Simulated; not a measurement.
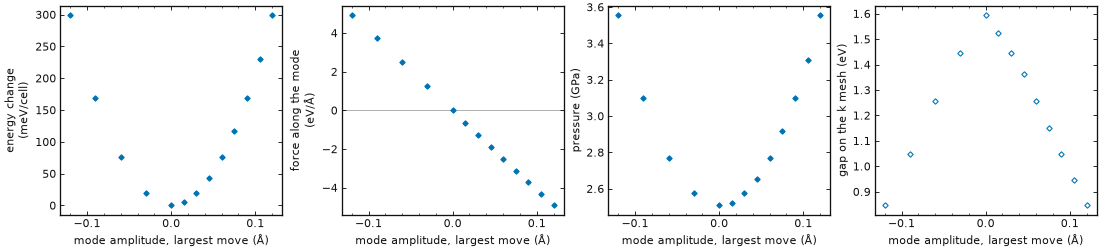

The picture above shows the energy change, force along the mode, pressure and gap on the k mesh against mode amplitude for GaP, space group F-43m (No. 216).

Starting cell:
```
CELL_PARAMETERS angstrom
0.00000 -2.72525 -2.72525
0.00000 2.72525 -2.72525
5.45050 0.00000 0.00000
ATOMIC_POSITIONS crystal
Ga 0.50000 0.50000 0.50000
Ga 0.00000 0.00000 0.00000
P 0.00000 0.50000 0.25000
P 0.50000 0.00000 0.75000
```

Displacement pattern for amplitude 1 (x, y, z for each atom, in the order of the cell):
| atom | x | y | z |
| --- | --- | --- | --- |
| Ga1 | −0.44 | 0.00 | 0.00 |
| Ga2 | −0.44 | 0.00 | 0.00 |
| P3 | 1.00 | 0.00 | 0.00 |
| P4 | 1.00 | 0.00 | 0.00 |

Method: a normal mode of the cell frozen into a crystal at growing amplitude, by plane-wave density functional theory with PAW datasets, free energies less that of the undisturbed cell, pressure positive in compression; scalar-relativistic. Level: PBE, no spin polarisation.

- wave cutoff: 420 eV
- k mesh: 8×8×6
- occupations: Gaussian
- smearing width: 0.05 eV
- k shift: (0, 0, 0) (mesh steps)
- start: as given

The points at mode amplitude −0.09, −0.03, 0.06 and 0.12 follow from computed ones by symmetry.

Is the given structure stable along this path?

Yes: the energy rises on both sides of the starting structure, which is therefore a minimum along this path.

Read off the course of the force along the mode.

It falls from 4.92 eV/Å at mode amplitude −0.120 Å to −4.92 eV/Å at 0.120 Å, and changes sign near 0.000 Å.

What does the pressure do across the range?

It goes from 3.555 GPa at mode amplitude −0.120 Å to 3.555 GPa at 0.120 Å, not monotonically, with a low of 2.508 GPa at 0.000 Å.

What happens to the gap?

It stays open and runs from 0.846 eV at mode amplitude −0.120 Å to 0.846 eV at 0.120 Å, with its largest value, 1.594 eV, at 0.000 Å.

Caveats: reference crystal is not relaxed.

Timing: 9 of the runs behind this (PBE single point; inputs of 4 atoms) took 2 to 3.2 s of wall time each (median 2.4 s), on 2 threads of AMD EPYC 9R45 (Zen 5). Launch command: `dft run input.yaml --threads 2 --pin off --max-ram 5120MiB --backend cpu --events-out ev --progress --plain --runs-dir out`. The hosts were shared, and the program was a development build.
